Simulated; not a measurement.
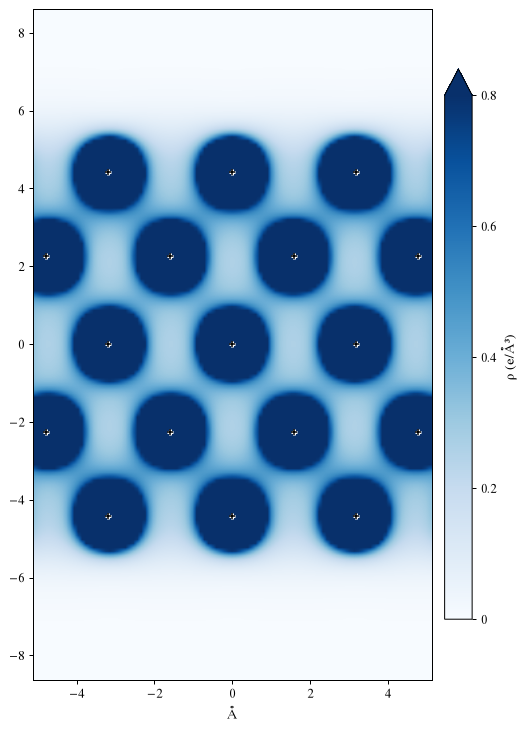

The valence electron density on a plane through atoms (crosses mark nuclei in the plane).

All numbers below come from an electronic-structure code, DFT PBE, scalar-relativistic, plane waves, PAW.

Candidates:
A. SeO₃, a = 4.16 Å, b = 4.16 Å, c = 4.16 Å, α = 90.00°, β = 90.00°, γ = 90.00°. Space group Pm-3n; started from the A15_223 prototype, which need not be the ambient phase.
B. MnSe, a = 5.94 Å, b = 5.94 Å, c = 5.94 Å, α = 90.00°, β = 90.00°, γ = 90.00°. Space group F-43m; started from the database_216 prototype, which need not be the ambient phase; spin-polarised.
C. W (slab), a = 2.76 Å, b = 2.76 Å, c = 24.00 Å, α = 90.00°, β = 90.00°, γ = 109.47°. 

Which candidate gave the map?

Candidate C: W on the (11̄0) plane of the calculation cell, a cut from vacuum to vacuum, which holds W. W–W (2.69 Å): the density is about 0.47 e/Å³ at the midpoint. W–W (2.76 Å): ρ is about 0.4 e/Å³ halfway.

Wall-clock times: PBE relaxation (5 atoms), 62 s on 4 threads of Arm Neoverse V1; PBE cell relaxation (2 runs, 2 to 8 atoms), 24 s to 2.4 min each on one thread of Intel Xeon 6975P-C (Granite Rapids). Each time covers all that its run computed. The hosts were shared with other jobs. The program was a development build.
